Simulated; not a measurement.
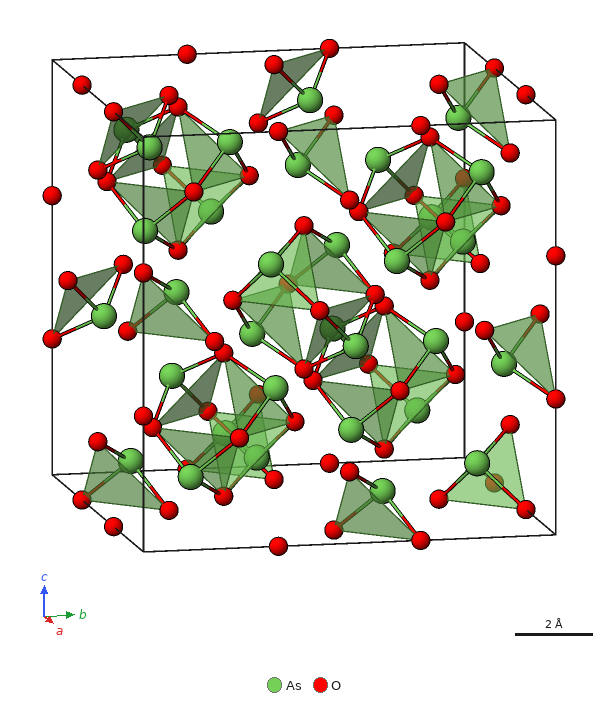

Fig. 1: The input geometry (polyhedral view of the cell 4 times as large as that of the calculation, set on its symmetry axes, seen slightly off an axis; polyhedra are completed across the faces of the cell).

## As2O3: field-gradient calculation (part 1 of 2)

The run: field-gradient calculation of As2O3 (20 atoms in the cell). Method and program: DFT, PBE, plane waves, PAW, no spin polarisation.

The structure derives from an entry of the Crystallography Open Database. Some settings of this run were made unusual or wrong on purpose.

Input
```yaml
crystal:
  lattice:
    - [0.0, 5.536715, 5.536715]
    - [5.536715, 0.0, 5.536715]
    - [5.536715, 5.536715, 0.0]
  atoms:
    - { symbol: As, position: [0.39721, 0.39721, 0.39721] }
    - { symbol: As, position: [0.44163, 0.85279, 0.85279] }
    - { symbol: As, position: [0.39721, 0.39721, 0.80837] }
    - { symbol: As, position: [0.85279, 0.44163, 0.85279] }
    - { symbol: As, position: [0.80837, 0.39721, 0.39721] }
    - { symbol: As, position: [0.85279, 0.85279, 0.85279] }
    - { symbol: As, position: [0.39721, 0.80837, 0.39721] }
    - { symbol: As, position: [0.85279, 0.85279, 0.44163] }
    - { symbol: O, position: [0.9226, 0.5774, 0.5774] }
    - { symbol: O, position: [0.3274, 0.6726, 0.3274] }
    - { symbol: O, position: [0.5774, 0.9226, 0.9226] }
    - { symbol: O, position: [0.6726, 0.3274, 0.6726] }
    - { symbol: O, position: [0.5774, 0.9226, 0.5774] }
    - { symbol: O, position: [0.3274, 0.3274, 0.6726] }
    - { symbol: O, position: [0.9226, 0.5774, 0.9226] }
    - { symbol: O, position: [0.6726, 0.6726, 0.3274] }
    - { symbol: O, position: [0.3274, 0.6726, 0.6726] }
    - { symbol: O, position: [0.5774, 0.5774, 0.9226] }
    - { symbol: O, position: [0.6726, 0.3274, 0.3274] }
    - { symbol: O, position: [0.9226, 0.9226, 0.5774] }
kpoints:
  mp_grid: { grid: [3, 3, 3] }
scf:
  occupations: { method: fermi_dirac, width: 0.02 }
  max_iter: 100
hamiltonian:
  xc: pbe
  pseudopotentials: { kind: paw }
output:
  forces: true
  stress: true
  populations: true
  efg:
    quadrupole_moments_barn: { As: 0.311, O: -0.02558 }
    contact_densities: true
basis:
  ecutrho_ratio: 2
```

Hardware: 1 thread of an Arm (aarch64) CPU, shared host.

Launched with:
```bash
dft run input.yaml --threads 1 --pin off --max-ram 2560MiB --backend cpu --events-out ev --progress --plain --runs-dir out
```

The program's output
```
Warning: basis.ecutrho_ratio = 2 (ecutrho = 840 eV) is below the records' recommended 1680 eV
settings of this run that can trade accuracy for cost: basis.ecutrho_ratio < 4. Do not mix this run's numbers with those of runs without the same settings; the input reference describes each key
Engine: dft, aarch64-unknown-linux-gnu
Pseudopotentials: kind: paw
Pseudopotential: As, paw, valence charge 15, recommended cutoff 420 eV (normal), As.paw
Pseudopotential: O, paw, valence charge 6, recommended cutoff 420 eV (normal), O.paw
Functional definition: PBE
  parameter kappa = 0.804
  parameter beta = 0.06672455060314922
  exchange = pbe_x(kappa = kappa, mu = beta*pi^2/3)
  correlation = pbe_c(beta = beta)
Crystal: 20 atoms, lattice volume = 339.458 Å³
Basis set: ecut = 420 eV, 6615 PW (Γ), exchange–correlation on 96×96×96 points (8 copies of the dense FFT grid, shifted against one another)
Bands: 116, of which v1, the nominal top of the filled ones, is band 96 counted from 1 (95 counted from 0)
Symmetry: 48 space group operations
Space group: Fd-3m (ITA 227), of the structure as read, at distance tolerance 7.0e-5 Å
k-points: 4 of 27
Non-local potential: As, projectors of the file, l = 0: 2, l = 1: 2, l = 2: 3, l = 3: 1
Non-local potential: O, projectors of the file, l = 0: 2, l = 1: 2, l = 2: 1
PAW form: soft (Blöchl's): semilocal exchange-correlation on the pseudo side does not see the compensation charge
PAW one-centre angular grid: As, 590 points (default); XC on 64 Gauss nodes
PAW one-centre angular grid: O, 110 points (default); XC on 64 Gauss nodes
Initial density: superposition of atomic densities (neutral atoms: chi_scale 0, normalization atom), corrected by the library's trained network
Initial wavefunctions: pseudopotential atomic-orbital guess
Functional: x = pbe(κ = 0.804, μ = 0.2195149727645171), c = pbe(β = 0.06672455060314922)
SCF iter   1: F=—  HF=-45651.943903 eV  |F-HF|=—  |Δ(HF+E_count)|=         —  Δρ=3.95e-3  dr2=3.78e-2  ethr=1.77e-3  ⟨swp⟩=6.0  Hψ=1736  notcnv=0  defer=1
preconditioner: auto → Resta (q_TF=auto, 2.481 Å⁻¹)  ε∞=3.6  [insulator: Δε(μ)=4.225 eV  Ē_g=13.288 eV  σ=0.020 eV  W_gap=1.00  n_scr=88 (ndim 8)  ℏωp=21.3 eV  f_vac=0.227  D(μ)=0.00/eV (n_scr^D=0)  ε∞_Penn≈3.6]
SCF iter   2: F=—  HF=-45651.936019 eV  |F-HF|=—  |Δ(HF+E_count)|=   7.88e-3  Δρ=1.77e-3  dr2=7.37e-3  ethr=1.97e-5  ⟨swp⟩=2.0  Hψ=713  notcnv=0  defer=54
SCF iter   3: F=—  HF=-45651.937212 eV  |F-HF|=—  |Δ(HF+E_count)|=   1.19e-3  Δρ=6.53e-4  dr2=1.83e-3  ethr=3.84e-6  ⟨swp⟩=2.0  Hψ=604  notcnv=0  defer=54
SCF iter   4: F=—  HF=-45651.937350 eV  |F-HF|=—  |Δ(HF+E_count)|=   1.39e-4  Δρ=2.11e-4  dr2=3.20e-4  ethr=9.52e-7  ⟨swp⟩=2.0  Hψ=586  notcnv=0  defer=54
SCF iter   5: F=—  HF=-45651.937401 eV  |F-HF|=—  |Δ(HF+E_count)|=   5.04e-5  Δρ=5.65e-5  dr2=1.10e-5  ethr=1.67e-7  ⟨swp⟩=2.0  Hψ=586  notcnv=0  defer=54
SCF iter   6: F=—  HF=-45651.937449 eV  |F-HF|=—  |Δ(HF+E_count)|=   4.78e-5  Δρ=1.88e-5  dr2=9.80e-7  ethr=5.73e-9  ⟨swp⟩=2.0  Hψ=794  notcnv=0  defer=54
SCF iter   7: F=-45651.937449 eV  HF=-45651.937449 eV  |F-HF|=9.05e-8  |Δ(HF+E_count)|=   7.83e-8  Δρ=5.89e-6  dr2=9.74e-8  ethr=5.21e-11  ⟨swp⟩=8.2  Hψ=2172  notcnv=0
SCF 1 converged in 7 iterations: F = -45651.937449 eV  dr2 = 9.74e-8
  greatest PAW one-centre occupation: 1.000 electrons in one spin orbital (limit 2), on the As atom at site 7 (counted from 0), in its partial waves of l = 2
```

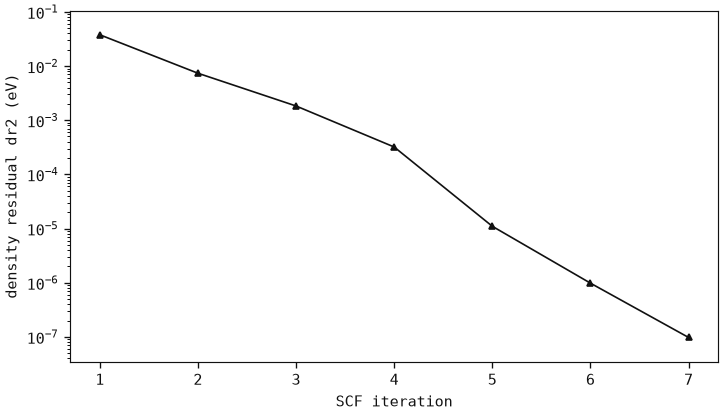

Fig. 2: Convergence of the self-consistent field: density residual dr2 against the SCF iteration. The residual falls at every step.

```
SCF converged after 7 iterations
Free energy (F): -45651.937449 eV
Harris-Foulkes:  -45651.937449 eV  (|F-HF|=9.05e-8)
Internal energy: -45651.937449 eV  (E = F + TS)
E sigma→0 (E₀):  -45651.937449 eV
Fermi energy:    6.154753 eV
--- Per-component energies (eV) ---
  E_band       = -2755.890446
  E_kinetic    = 2932.536132
  E_local      = -27119.503084  (includes V_loc(G=0)·N_el)
  E_nonlocal   = -4765.921402
  E_hartree    = 13273.740013
  E_xc         = -1514.096258
  E_vxc        = -1756.746408  (∫ρ·V_xc dr)
  E_paw        = -16592.983844  (= ΣΔE_a)
  E_vpaw       = 1406.039906  (= ΣTr[D̂ρ^β])
  E_aug_tail   = 0.189860  (compensation charges beyond the density's cutoff)
  E_ewald      = -11865.898865
  E_smearing   = -0.000000  (= −TS)
  E_closure    = -0.000000  (closes the sum)
  Σ components = -45651.937449   (vs F -45651.937449, Δ=0.00e0)
--- Forces (eV/Å), atoms counted from 1 ---
  atom   1  As    -0.58276822    -0.58276822    -0.58276822
  atom   2  As     0.58276822    -0.58276822    -0.58276822
  atom   3  As     0.58276822     0.58276822    -0.58276822
  atom   4  As    -0.58276822     0.58276822    -0.58276822
  atom   5  As    -0.58276822     0.58276822     0.58276822
  atom   6  As     0.58276822     0.58276822     0.58276822
  atom   7  As     0.58276822    -0.58276822     0.58276822
  atom   8  As    -0.58276822    -0.58276822     0.58276822
  atom   9  O     -0.90819450     0.00000000     0.00000000
  atom  10  O      0.00000000    -0.90819450     0.00000000
  atom  11  O      0.90819450     0.00000000     0.00000000
  atom  12  O     -0.00000000     0.90819450     0.00000000
  atom  13  O     -0.00000000    -0.90819450    -0.00000000
  atom  14  O      0.00000000     0.00000000    -0.90819450
  atom  15  O      0.00000000     0.90819450    -0.00000000
  atom  16  O      0.00000000     0.00000000     0.90819450
  atom  17  O      0.90819450    -0.00000000    -0.00000000
  atom  18  O      0.00000000    -0.00000000    -0.90819450
  atom  19  O     -0.90819450     0.00000000    -0.00000000
  atom  20  O      0.00000000     0.00000000     0.90819450
  max |Σ_I F_I| component: 7.77e-16 eV/Å
--- Stress (GPa, compression-positive) ---
        7.771071       0.000000      -0.000000
        0.000000       7.771071      -0.000000
        0.000000      -0.000000       7.771071
  P = ⅓ Tr σ = 7.7711 GPa (77.711 kbar)
--- PAW observables at the nuclei: V_zz in 10²¹ V/m², potentials from the cell's mean, atoms counted from 1 ---
  atom   1  As V_zz =   -28.065325   η = 0.0000   by run symmetry: allowed   C_q = -211.0497 MHz
            electrostatic potential = -4509.862890 V   contact ρ = 235525.551609 e/Å³
  atom   2  As V_zz =   -28.065325   η = 0.0000   by run symmetry: allowed   C_q = -211.0497 MHz
            electrostatic potential = -4509.862890 V   contact ρ = 235525.551609 e/Å³
  atom   3  As V_zz =   -28.065325   η = 0.0000   by run symmetry: allowed   C_q = -211.0497 MHz
            electrostatic potential = -4509.862890 V   contact ρ = 235525.551609 e/Å³
  atom   4  As V_zz =   -28.065325   η = 0.0000   by run symmetry: allowed   C_q = -211.0497 MHz
            electrostatic potential = -4509.862890 V   contact ρ = 235525.551609 e/Å³
  atom   5  As V_zz =   -28.065325   η = 0.0000   by run symmetry: allowed   C_q = -211.0497 MHz
            electrostatic potential = -4509.862890 V   contact ρ = 235525.551609 e/Å³
  atom   6  As V_zz =   -28.065325   η = 0.0000   by run symmetry: allowed   C_q = -211.0497 MHz
            electrostatic potential = -4509.862890 V   contact ρ = 235525.551609 e/Å³
  atom   7  As V_zz =   -28.065325   η = 0.0000   by run symmetry: allowed   C_q = -211.0497 MHz
            electrostatic potential = -4509.862890 V   contact ρ = 235525.551609 e/Å³
  atom   8  As V_zz =   -28.065325   η = 0.0000   by run symmetry: allowed   C_q = -211.0497 MHz
            electrostatic potential = -4509.862890 V   contact ρ = 235525.551609 e/Å³
  atom   9  O  V_zz =   +11.530872   η = 0.6510   by run symmetry: allowed   C_q = -7.1321 MHz
            electrostatic potential = -619.871250 V   contact ρ = 2157.905686 e/Å³
  atom  10  O  V_zz =   +11.530872   η = 0.6510   by run symmetry: allowed   C_q = -7.1321 MHz
            electrostatic potential = -619.871250 V   contact ρ = 2157.905686 e/Å³
  atom  11  O  V_zz =   +11.530872   η = 0.6510   by run symmetry: allowed   C_q = -7.1321 MHz
            electrostatic potential = -619.871250 V   contact ρ = 2157.905686 e/Å³
  atom  12  O  V_zz =   +11.530872   η = 0.6510   by run symmetry: allowed   C_q = -7.1321 MHz
            electrostatic potential = -619.871250 V   contact ρ = 2157.905686 e/Å³
  atom  13  O  V_zz =   +11.530872   η = 0.6510   by run symmetry: allowed   C_q = -7.1321 MHz
            electrostatic potential = -619.871250 V   contact ρ = 2157.905686 e/Å³
  atom  14  O  V_zz =   +11.530872   η = 0.6510   by run symmetry: allowed   C_q = -7.1321 MHz
            electrostatic potential = -619.871250 V   contact ρ = 2157.905686 e/Å³
  atom  15  O  V_zz =   +11.530872   η = 0.6510   by run symmetry: allowed   C_q = -7.1321 MHz
            electrostatic potential = -619.871250 V   contact ρ = 2157.905686 e/Å³
  atom  16  O  V_zz =   +11.530872   η = 0.6510   by run symmetry: allowed   C_q = -7.1321 MHz
            electrostatic potential = -619.871250 V   contact ρ = 2157.905686 e/Å³
  atom  17  O  V_zz =   +11.530872   η = 0.6510   by run symmetry: allowed   C_q = -7.1321 MHz
            electrostatic potential = -619.871250 V   contact ρ = 2157.905686 e/Å³
  atom  18  O  V_zz =   +11.530872   η = 0.6510   by run symmetry: allowed   C_q = -7.1321 MHz
            electrostatic potential = -619.871250 V   contact ρ = 2157.905686 e/Å³
  atom  19  O  V_zz =   +11.530872   η = 0.6510   by run symmetry: allowed   C_q = -7.1321 MHz
            electrostatic potential = -619.871250 V   contact ρ = 2157.905686 e/Å³
  atom  20  O  V_zz =   +11.530872   η = 0.6510   by run symmetry: allowed   C_q = -7.1321 MHz
            electrostatic potential = -619.871250 V   contact ρ = 2157.905686 e/Å³
--- Band table (eV) ---
```

Cost: a run of the calculation behind this (20 atoms in its input) took 16 s on one thread of Intel Xeon Platinum 8375C (Ice Lake). The machine was shared, and the program was a development build.
